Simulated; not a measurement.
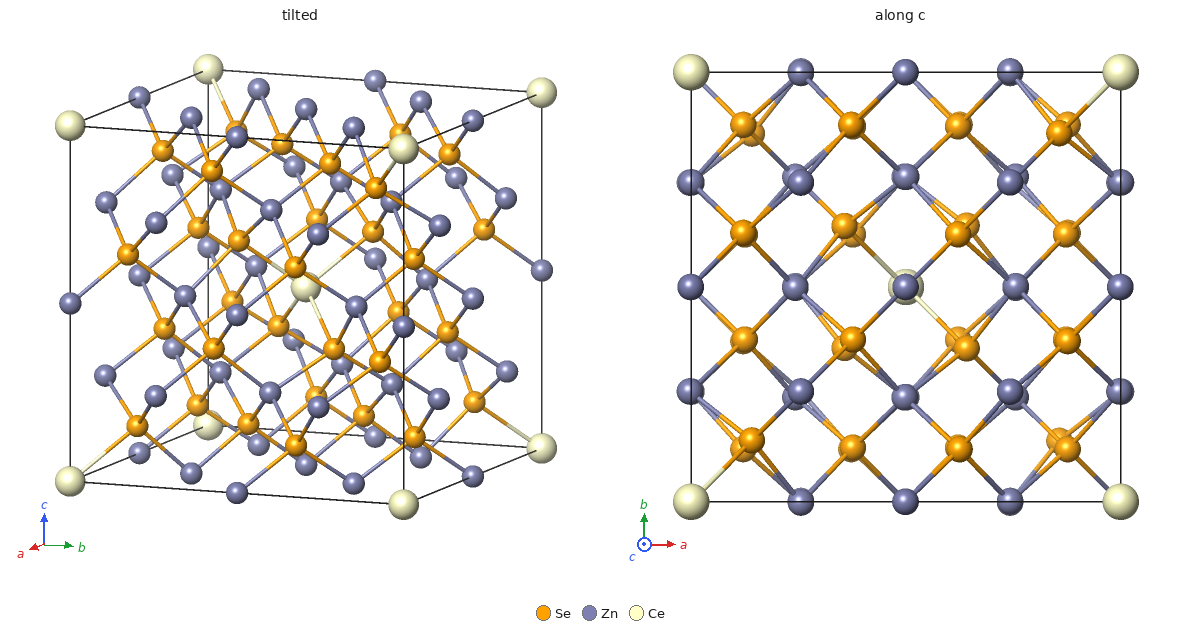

View slightly off an axis and along the c axis, drawn as a ball-and-stick model. Atoms at the boundary of the drawn cell (a repeat of the simulation cell) (the box) are drawn once for each face, edge or corner they touch.

The composition is CeZn15Se16.

**What are the neighbours of Zn?**

Each Zn has four Se in a tetrahedral arrangement.

**Which atoms are bonded to Ce?**

Four Se in a tetrahedral arrangement.

**How do the bonded atoms link up through the crystal?**

The bonds build a three-dimensional framework.

It goes back to a structure listed in the Materials Project, repeated into a supercell with a point defect put in. The atoms were relaxed in a fixed cell with the program, DFT PBE+U, scalar-relativistic, plane waves, PAW.

Timing: the PBE+U relaxation behind this (32 atoms in its input) took 4.8 min (wall time) on 8 threads of Arm Neoverse V1, with a peak memory of 6.9 GiB. The host was shared, so the time is rough. The program was a development build.
